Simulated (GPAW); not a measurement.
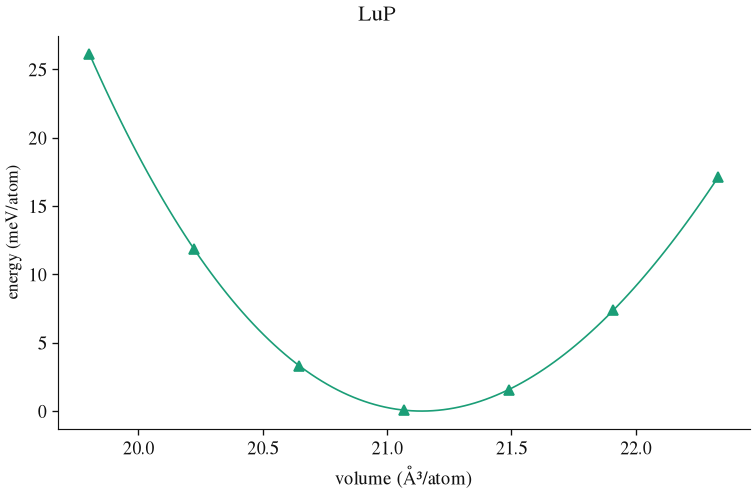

The picture above shows the energy against volume for LuP, space group Fm-3m (No. 225).

The given structure:
```xyz
2
Lattice="0.0000 2.7619 2.7619 2.7619 0.0000 2.7619 2.7619 2.7619 0.0000" Properties=species:S:1:pos:R:3 pbc="T T T"
Lu    0.0000    0.0000    0.0000
P     2.7619    2.7619    2.7619
```

How it was computed, with GPAW 26.7.0: PAW DFT in plane waves, on a grid or in atomic orbitals, no spin polarisation; energies at scaled volumes of the given cell, shape and fractions fixed, counted from the fit's minimum, third-order Birch-Murnaghan fit. Level: PBE.

k mesh 8×8×8; occupations Fermi–Dirac; smearing width 0.05 eV; potentials GPAW PAW data sets (gpaw data 1.2.1); wave cutoff 800 eV; program settings basis pw.

This calculation gives: equilibrium volume 21.14 Å³/atom and bulk modulus 89.2 GPa.

Now Lu is replaced by La on all its sites, which gives LaP in the same structure. How do these quantities change?

The equilibrium volume rises from 21.14 to 27.76 Å³/atom (+31 %) and the bulk modulus falls from 89.2 to 72.2 GPa (−19 %).

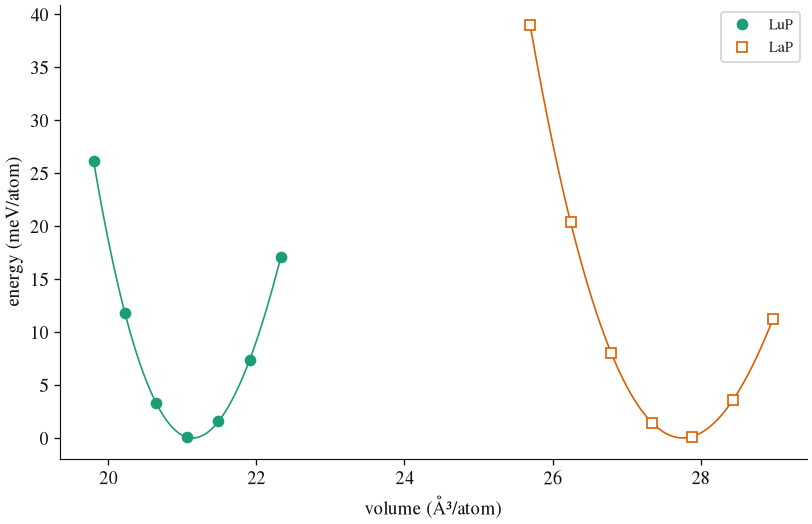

The two results together.

For both, limits of the calculation: compensation charges of f shells cut short.

V0 and the bulk modulus come from third-order Birch–Murnaghan fits.

Run times: of two timed runs behind this (PBE equation of state; inputs of 2 atoms), the shorter took 3.2 min of wall time and the longer 6.5 min, on one thread of Arm Neoverse V2 or Intel Xeon Platinum 8259CL (Skylake/Cascade Lake). The hosts were shared, so the times are rough.
